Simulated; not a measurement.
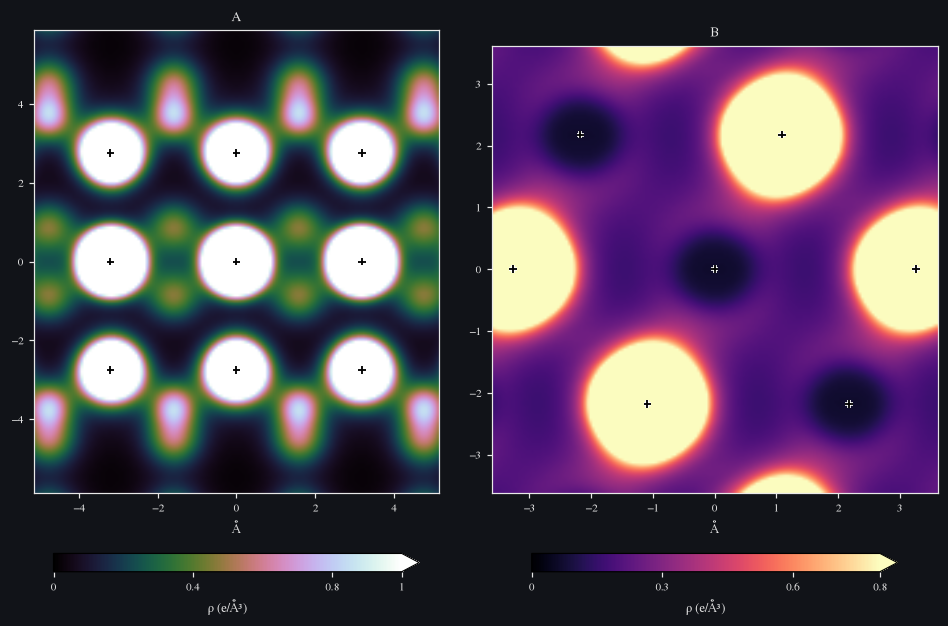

The valence charge density (pseudo) of 2 systems, each on a plane through atoms (crosses mark nuclei in the plane).

The calculation used DFT PBE, scalar-relativistic, plane waves, PAW.

System 1: ZrO₂, the (100) plane of the conventional cell. Space group R-3m; not relaxed (largest force 0.6 eV/Å); computed pressure about 31 GPa in this cell.

```
Zr O
1.0
     2.26068    0.00000   -2.26068
    -2.26068    2.26068    0.00000
     6.37511    6.37511    6.37511
Zr O
3 6
Cartesian
  0.0000 0.0000 0.0000
  2.8786 2.8786 0.6179
  3.4965 5.7572 3.4965
  1.5938 1.5938 1.5938
  4.4724 4.4723 2.2117
  5.0903 7.3510 5.0903
  1.2848 1.2848 -0.9759
  1.9027 4.1634 1.9028
  4.7813 4.7813 4.7813
```

System 2: AlRu, the (110) plane of the conventional cell. Space group R-3m; computed pressure about 17 GPa in this cell; computed without spin polarisation.

```xyz
6
Lattice="2.6679 -2.6679 0.0000 0.0000 2.6679 -2.6679 3.7617 3.7617 3.7617" Properties=species:S:1:pos:R:3 pbc="T T T"
Al    0.0000    0.0000    0.0000
Al    3.0325    0.3646    0.3646
Al    3.3971    3.3971    0.7292
Ru    1.5162    1.5163   -1.1516
Ru    1.8808    1.8808    1.8808
Ru    4.9133    2.2454    2.2454
```

Question: Match each panel to its system.

Answer: Panel A is system 1, ZrO₂: the plane holds Zr and O. Zr–Zr (3.20 Å): ρ is about 0.24 e/Å³ halfway. Panel B is system 2, AlRu: the plane holds Al and Ru. Al–Ru (2.43 Å): the density is about 0.46 e/Å³ at the midpoint.

Timing: of two timed runs behind this (PBE single point; inputs of 2 to 3 atoms), the shorter needed 1 s of wall time and the longer 9.2 s, on one thread of AMD EPYC 9R45 (Zen 5) or Intel Xeon Platinum 8488C (Sapphire Rapids). Launch command: `dft run input.yaml --threads 1 --pin off --max-ram 2560MiB --backend cpu --events-out ev --progress --plain --runs-dir out`. The hosts were shared, so the times are rough. The program was a development build.
